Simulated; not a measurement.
## Geometry relaxation, with input and output: Zn16Se15 (charge +1) (part 4 of 4)

Zn16Se15 (defect cell, 31 atoms in the cell, total charge +1); DFT PBE, scalar-relativistic, plane waves, PAW, spin-polarised; cutoff 420 eV, 2×2×2 k-mesh, Gaussian smearing of 0.01 eV, collinear spins. The structure derives from a Materials Project entry. It belongs to a series of runs on one base structure; here: Se vacancy (site c), charge +1, atoms relaxed at the host's cell.

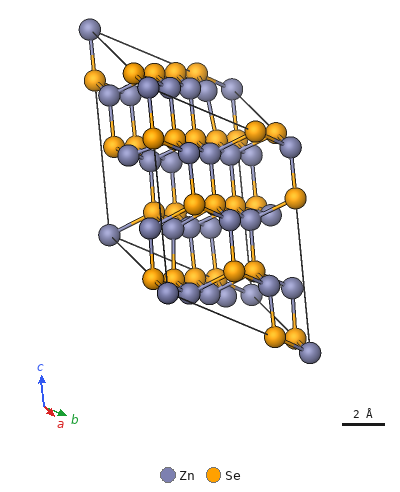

The geometry at step 4 of the log (ball-and-stick view of the cell of the calculation, seen slightly off an axis).

**Trajectory as extended XYZ, continued**
```
31
Lattice="-5.7318 5.7318 -5.7318 5.7318 -5.7318 -5.7318 -5.7318 -5.7318 5.7318" Properties=species:S:1:pos:R:3:forces:R:3 step=2 energy=-135166.27872
Zn   -2.9421    0.0762   -2.7896    0.3126  -0.3126  -0.3126
Zn   -2.8468   -2.8659    0.0190   -0.0443  -0.0554  -0.0443
Zn   -2.8659   -5.7508    2.8468   -0.0554   0.0443   0.0443
Zn   -5.6555    2.7896   -2.7896   -0.3126   0.3126  -0.3126
Zn   -2.8468    2.8849   -5.7318   -0.0443  -0.0443  -0.0554
Zn   -5.6555    0.0762   -0.0762   -0.3126  -0.3126   0.3126
Zn   -5.7317   -2.8468    2.8468    0.0554  -0.0443   0.0443
Zn    2.8849   -5.7508   -2.8658   -0.0443   0.0443   0.0554
Zn   -5.7317   -5.7508   -5.7127    0.0554   0.0443  -0.0443
Zn   -2.8659   -2.8468   -5.7127   -0.0554  -0.0443  -0.0443
Zn   -2.8468   -5.7317   -2.8849   -0.0443   0.0554   0.0443
Zn   -0.0190   -2.8468   -2.8658    0.0443  -0.0443   0.0554
Zn    2.7896   -2.9421   -5.8080    0.3126   0.3126   0.3126
Zn   -0.0190   -5.7508    0.0000    0.0443   0.0443  -0.0554
Zn   -5.7508   -2.8659   -2.8849    0.0443  -0.0554   0.0443
Zn   -0.0190    0.0000   -5.7127    0.0443   0.0554  -0.0443
Se   -4.2806   -1.4010    1.4010   -0.0422   0.0615  -0.0615
Se   -4.2988   -4.2988    4.2988    0.0000   0.0000   0.0000
Se   -1.4010   -1.4649   -7.1465    0.0615  -0.0615  -0.0422
Se   -4.2806    4.2669   -4.2669   -0.0422  -0.0615   0.0615
Se   -1.4010   -4.2806   -4.3308    0.0615  -0.0422  -0.0615
Se   -1.4649   -7.1966   -1.4511   -0.0615  -0.0615   0.0422
Se    1.4329   -4.2988   -1.4329    0.0000   0.0000   0.0000
Se    4.2669   -4.3170   -4.3308   -0.0615   0.0422  -0.0615
Se   -4.3170   -1.4010   -4.2669    0.0422   0.0615   0.0615
Se   -4.2988   -4.2988   -1.4329    0.0000   0.0000   0.0000
Se   -1.4649   -1.4010   -1.4147   -0.0615   0.0615  -0.0422
Se    1.4147   -1.4649   -4.3308    0.0422  -0.0615  -0.0615
Se   -1.4010   -4.3170    1.4649    0.0615   0.0422   0.0615
Se   -7.1328   -1.4010   -1.4511    0.0615   0.0615   0.0422
Se   -1.4649    1.4511   -4.2669   -0.0615  -0.0422   0.0615
31
Lattice="-5.7318 5.7318 -5.7318 5.7318 -5.7318 -5.7318 -5.7318 -5.7318 5.7318" Properties=species:S:1:pos:R:3:forces:R:3 step=3 energy=-135166.59614
Zn   -2.8284   -0.0374   -2.9033    0.1032  -0.1032  -0.1032
Zn   -2.8644   -2.8796    0.0015    0.0080   0.0401   0.0080
Zn   -2.8796   -5.7332    2.8644    0.0401  -0.0080  -0.0080
Zn   -5.7692    2.9033   -2.9033   -0.1032   0.1032  -0.1032
Zn   -2.8644    2.8673   -5.7455    0.0080   0.0080   0.0401
Zn   -5.7692   -0.0374    0.0374   -0.1032  -0.1032   0.1032
Zn   -5.7180   -2.8644    2.8644   -0.0401   0.0080  -0.0080
Zn    2.8673   -5.7332   -2.8522    0.0080  -0.0080  -0.0401
Zn   -5.7180   -5.7332   -5.7303   -0.0401  -0.0080   0.0080
Zn   -2.8796   -2.8644   -5.7303    0.0401   0.0080   0.0080
Zn   -2.8644   -5.7180   -2.8673    0.0080  -0.0401  -0.0080
Zn   -0.0015   -2.8644   -2.8522   -0.0080   0.0080  -0.0401
Zn    2.9033   -2.8284   -5.6943    0.1032   0.1032   0.1032
Zn   -0.0015   -5.7332   -0.0137   -0.0080  -0.0080   0.0401
Zn   -5.7332   -2.8796   -2.8673   -0.0080   0.0401  -0.0080
Zn   -0.0015    0.0137   -5.7303   -0.0080  -0.0401   0.0080
Se   -4.2900   -1.4139    1.4139    0.0931  -0.0410   0.0410
Se   -4.2988   -4.2988    4.2988    0.0000   0.0000   0.0000
Se   -1.4139   -1.4520   -7.1558   -0.0410   0.0410   0.0931
Se   -4.2900    4.2797   -4.2797    0.0931   0.0410  -0.0410
Se   -1.4139   -4.2900   -4.3179   -0.0410   0.0931   0.0410
Se   -1.4520   -7.1838   -1.4418    0.0410   0.0410  -0.0931
Se    1.4329   -4.2988   -1.4329    0.0000   0.0000   0.0000
Se    4.2797   -4.3077   -4.3179    0.0410  -0.0931   0.0410
Se   -4.3077   -1.4139   -4.2797   -0.0931  -0.0410  -0.0410
Se   -4.2988   -4.2988   -1.4329    0.0000   0.0000   0.0000
Se   -1.4520   -1.4139   -1.4241    0.0410  -0.0410   0.0931
Se    1.4241   -1.4520   -4.3179   -0.0931   0.0410   0.0410
Se   -1.4139   -4.3077    1.4520   -0.0410  -0.0931  -0.0410
Se   -7.1456   -1.4139   -1.4418   -0.0410  -0.0410  -0.0931
Se   -1.4520    1.4418   -4.2797    0.0410   0.0931  -0.0410
31
Lattice="-5.7318 5.7318 -5.7318 5.7318 -5.7318 -5.7318 -5.7318 -5.7318 5.7318" Properties=species:S:1:pos:R:3:forces:R:3 step=4 energy=-135166.62720
Zn   -2.7130   -0.1529   -3.0188   -0.0661   0.0661   0.0661
Zn   -2.8668   -2.8981   -0.0009   -0.0172  -0.0056  -0.0172
Zn   -2.8981   -5.7308    2.8668   -0.0056   0.0172   0.0172
Zn   -5.8847    3.0188   -3.0188    0.0661  -0.0661   0.0661
Zn   -2.8668    2.8650   -5.7640   -0.0172  -0.0172  -0.0056
Zn   -5.8847   -0.1529    0.1529    0.0661   0.0661  -0.0661
Zn   -5.6995   -2.8668    2.8668    0.0056  -0.0172   0.0172
Zn    2.8650   -5.7308   -2.8337   -0.0172   0.0172   0.0056
Zn   -5.6995   -5.7308   -5.7327    0.0056   0.0172  -0.0172
Zn   -2.8981   -2.8668   -5.7327   -0.0056  -0.0172  -0.0172
Zn   -2.8668   -5.6995   -2.8650   -0.0172   0.0056   0.0172
Zn    0.0009   -2.8668   -2.8337    0.0172  -0.0172   0.0056
Zn    3.0188   -2.7130   -5.5788   -0.0661  -0.0661  -0.0661
Zn    0.0009   -5.7308   -0.0322    0.0172   0.0172  -0.0056
Zn   -5.7308   -2.8981   -2.8650    0.0172  -0.0056   0.0172
Zn    0.0009    0.0322   -5.7327    0.0172   0.0056  -0.0172
Se   -4.2563   -1.4391    1.4391   -0.0844   0.0200  -0.0200
Se   -4.2988   -4.2988    4.2988    0.0000   0.0000   0.0000
Se   -1.4391   -1.4268   -7.1222    0.0200  -0.0200  -0.0844
Se   -4.2563    4.3050   -4.3050   -0.0844  -0.0200   0.0200
Se   -1.4391   -4.2563   -4.2927    0.0200  -0.0844  -0.0200
Se   -1.4268   -7.1585   -1.4754   -0.0200  -0.0200   0.0844
Se    1.4329   -4.2988   -1.4329    0.0000   0.0000   0.0000
Se    4.3050   -4.3413   -4.2927   -0.0200   0.0844  -0.0200
Se   -4.3413   -1.4391   -4.3050    0.0844   0.0200   0.0200
Se   -4.2988   -4.2988   -1.4329    0.0000   0.0000   0.0000
Se   -1.4268   -1.4391   -1.3904   -0.0200   0.0200  -0.0844
Se    1.3904   -1.4268   -4.2927    0.0844  -0.0200  -0.0200
Se   -1.4391   -4.3413    1.4268    0.0200   0.0844   0.0200
Se   -7.1709   -1.4391   -1.4754    0.0200   0.0200   0.0844
Se   -1.4268    1.4754   -4.3050   -0.0200  -0.0844   0.0200
31
Lattice="-5.7318 5.7318 -5.7318 5.7318 -5.7318 -5.7318 -5.7318 -5.7318 5.7318" Properties=species:S:1:pos:R:3:forces:R:3 step=5 energy=-135166.65598
Zn   -2.7577   -0.1082   -2.9740    0.0042  -0.0042  -0.0042
Zn   -2.8698   -2.8836   -0.0040   -0.0052   0.0085  -0.0052
Zn   -2.8836   -5.7278    2.8698    0.0085   0.0052   0.0052
Zn   -5.8399    2.9740   -2.9740   -0.0042   0.0042  -0.0042
Zn   -2.8698    2.8619   -5.7495   -0.0052  -0.0052   0.0085
Zn   -5.8399   -0.1082    0.1082   -0.0042  -0.0042   0.0042
Zn   -5.7140   -2.8698    2.8698   -0.0085  -0.0052   0.0052
Zn    2.8619   -5.7278   -2.8482   -0.0052   0.0052  -0.0085
Zn   -5.7140   -5.7278   -5.7357   -0.0085   0.0052  -0.0052
Zn   -2.8836   -2.8698   -5.7357    0.0085  -0.0052  -0.0052
Zn   -2.8698   -5.7140   -2.8619   -0.0052  -0.0085   0.0052
Zn    0.0040   -2.8698   -2.8482    0.0052  -0.0052  -0.0085
Zn    2.9740   -2.7577   -5.6236    0.0042   0.0042   0.0042
Zn    0.0040   -5.7278   -0.0177    0.0052   0.0052   0.0085
Zn   -5.7278   -2.8836   -2.8619    0.0052   0.0085   0.0052
Zn    0.0040    0.0177   -5.7357    0.0052  -0.0085  -0.0052
Se   -4.2763   -1.4335    1.4335    0.0106   0.0121  -0.0121
Se   -4.2988   -4.2988    4.2988    0.0000   0.0000   0.0000
Se   -1.4335   -1.4324   -7.1422    0.0121  -0.0121   0.0106
Se   -4.2763    4.2994   -4.2994    0.0106  -0.0121   0.0121
Se   -1.4335   -4.2763   -4.2982    0.0121   0.0106  -0.0121
Se   -1.4324   -7.1641   -1.4555   -0.0121  -0.0121  -0.0106
Se    1.4329   -4.2988   -1.4329    0.0000   0.0000   0.0000
Se    4.2994   -4.3213   -4.2982   -0.0121  -0.0106  -0.0121
Se   -4.3213   -1.4335   -4.2994   -0.0106   0.0121   0.0121
Se   -4.2988   -4.2988   -1.4329    0.0000   0.0000   0.0000
Se   -1.4324   -1.4335   -1.4104   -0.0121   0.0121   0.0106
Se    1.4104   -1.4324   -4.2982   -0.0106  -0.0121  -0.0121
Se   -1.4335   -4.3213    1.4324    0.0121  -0.0106   0.0121
Se   -7.1653   -1.4335   -1.4555    0.0121   0.0121  -0.0106
Se   -1.4324    1.4555   -4.2994   -0.0121   0.0106   0.0121
31
Lattice="-5.7318 5.7318 -5.7318 5.7318 -5.7318 -5.7318 -5.7318 -5.7318 5.7318" Properties=species:S:1:pos:R:3:forces:R:3 step=6 energy=-135166.65598
Zn   -2.7577   -0.1082   -2.9740    0.0042  -0.0042  -0.0042
Zn   -2.8698   -2.8836   -0.0040   -0.0052   0.0085  -0.0052
Zn   -2.8836   -5.7278    2.8698    0.0085   0.0052   0.0052
Zn   -5.8399    2.9740   -2.9740   -0.0042   0.0042  -0.0042
Zn   -2.8698    2.8619   -5.7495   -0.0052  -0.0052   0.0085
Zn   -5.8399   -0.1082    0.1082   -0.0042  -0.0042   0.0042
Zn   -5.7140   -2.8698    2.8698   -0.0085  -0.0052   0.0052
Zn    2.8619   -5.7278   -2.8482   -0.0052   0.0052  -0.0085
Zn   -5.7140   -5.7278   -5.7357   -0.0085   0.0052  -0.0052
Zn   -2.8836   -2.8698   -5.7357    0.0085  -0.0052  -0.0052
Zn   -2.8698   -5.7140   -2.8619   -0.0052  -0.0085   0.0052
Zn    0.0040   -2.8698   -2.8482    0.0052  -0.0052  -0.0085
Zn    2.9740   -2.7577   -5.6236    0.0042   0.0042   0.0042
Zn    0.0040   -5.7278   -0.0177    0.0052   0.0052   0.0085
Zn   -5.7278   -2.8836   -2.8619    0.0052   0.0085   0.0052
Zn    0.0040    0.0177   -5.7357    0.0052  -0.0085  -0.0052
Se   -4.2763   -1.4335    1.4335    0.0107   0.0121  -0.0121
Se   -4.2988   -4.2988    4.2988    0.0000   0.0000   0.0000
Se   -1.4335   -1.4324   -7.1422    0.0121  -0.0121   0.0107
Se   -4.2763    4.2994   -4.2994    0.0107  -0.0121   0.0121
Se   -1.4335   -4.2763   -4.2982    0.0121   0.0107  -0.0121
Se   -1.4324   -7.1641   -1.4555   -0.0121  -0.0121  -0.0107
Se    1.4329   -4.2988   -1.4329    0.0000   0.0000   0.0000
Se    4.2994   -4.3213   -4.2982   -0.0121  -0.0107  -0.0121
Se   -4.3213   -1.4335   -4.2994   -0.0107   0.0121   0.0121
Se   -4.2988   -4.2988   -1.4329    0.0000   0.0000   0.0000
Se   -1.4324   -1.4335   -1.4104   -0.0121   0.0121   0.0107
Se    1.4104   -1.4324   -4.2982   -0.0107  -0.0121  -0.0121
Se   -1.4335   -4.3213    1.4324    0.0121  -0.0107   0.0121
Se   -7.1653   -1.4335   -1.4555    0.0121   0.0121  -0.0107
Se   -1.4324    1.4555   -4.2994   -0.0121   0.0107   0.0121
```

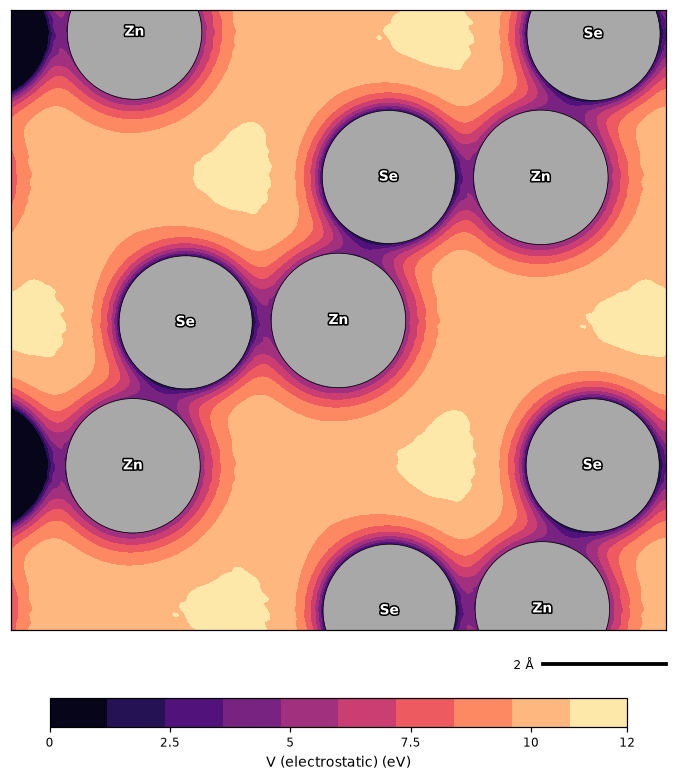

Electrostatic potential energy of an electron on the (101̄) plane of the calculation cell. Grey discs, where drawn, cover atomic cores. Atoms in the plane: Zn and Se. Outside the cores the potential energy rises away from the atoms and is highest about 2.4 Å from the nearest atoms; outside the discs it spans about 10 eV, and its zero is arbitrary. The fields are those of the smooth PAW valence density.

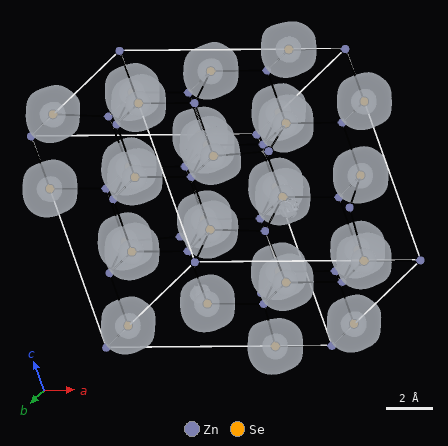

Isosurface of the ELF at 0.65 (grey), seen at an oblique angle. Core shells and regions of very low density are left out. Sticks mark near contacts. The outline is the calculation cell. Values along some short contacts: Zn–Se (2.44 Å): the ELF is about 0.60 at the midpoint. Zn–Se (2.49 Å): the ELF is about 0.60 at the midpoint.

**Key numbers**

- outcome: converged
- electrons treated: 431
- free energy: −135166.6560 eV
- Fermi energy: 7.382 eV
- gap on the k-point mesh: 0.21 eV
- net moment of the cell: 1.00 μB
- integrated absolute moment: 1.05 μB
- final volume: 753.22 Å³
- largest force (length of the vector) at the end: 0.020 eV/Å
- hardware: 4 threads of Intel Xeon @ 2.50GHz (Skylake/Cascade Lake), 189 GiB of memory available, shared host
- wall time: 8.2 min (CPU time 30 min)
- peak memory: 3.7 GiB

The cell is charged and computed with a neutralising background, so its energy and pressure depend on the cell and aren't those of a real crystal.
